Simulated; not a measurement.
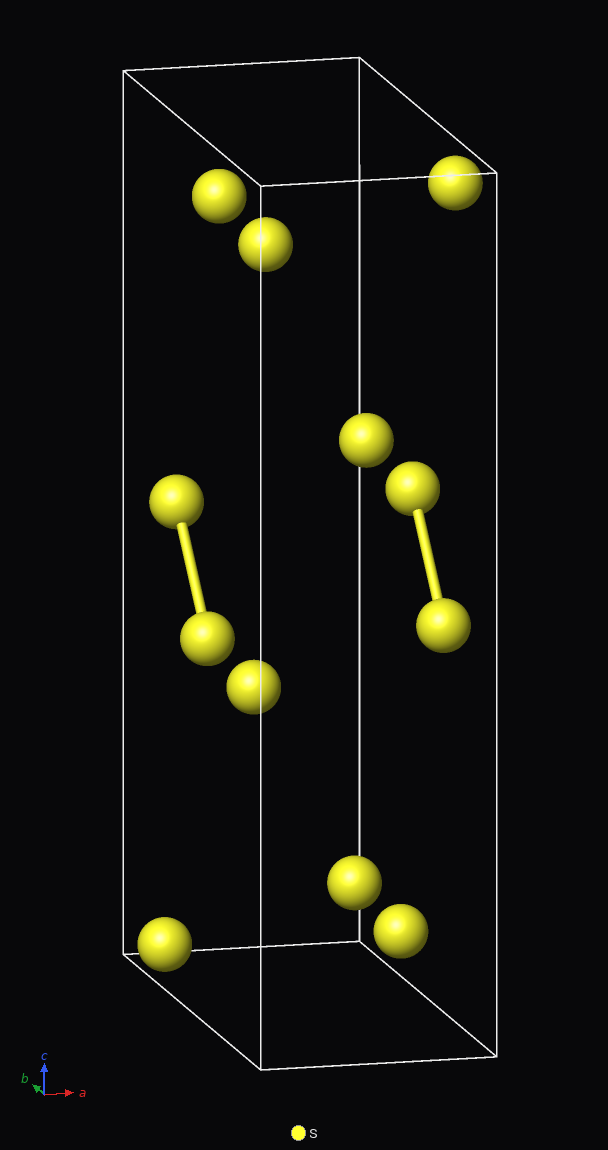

The figure gives a ball-and-stick picture of the atoms, viewed slightly off an axis. The edges of the conventional unit cell are marked. Some neighbours outside the box are added.

Cell dimensions are a = 2.96 Å, b = 5.48 Å, c = 10.96 Å, α = 90.00°, β = 91.55°, γ = 90.00°.

The composition is S.

> Name the space group.

P-1 (No. 2), with S on 2i, S on 2i, S on 2i and S on 2i.

> To which atoms is each S bonded?

Each S has one S at about 1.9 Å.

> Is the bonded network molecular, chain-like, layered or three-dimensional?

The bonds build separate S2 groups.

Starting structure: a structure listed in the Materials Project. The cell was then strained or its atoms displaced on purpose. An electronic-structure calculation with the program was run on it.

At this level of theory the run's own cell isn't at rest (force components up to 0.7 eV/Å), so its distances can differ from those at equilibrium, the more so the softer the solid.

The PBE+D3(BJ) single point behind this (8 atoms in its input) took 36 s (wall time) on 2 threads of Intel Xeon Platinum 8581C (Emerald Rapids), with a peak memory of 1.5 GiB. The host was shared with other jobs. The program was a development build.
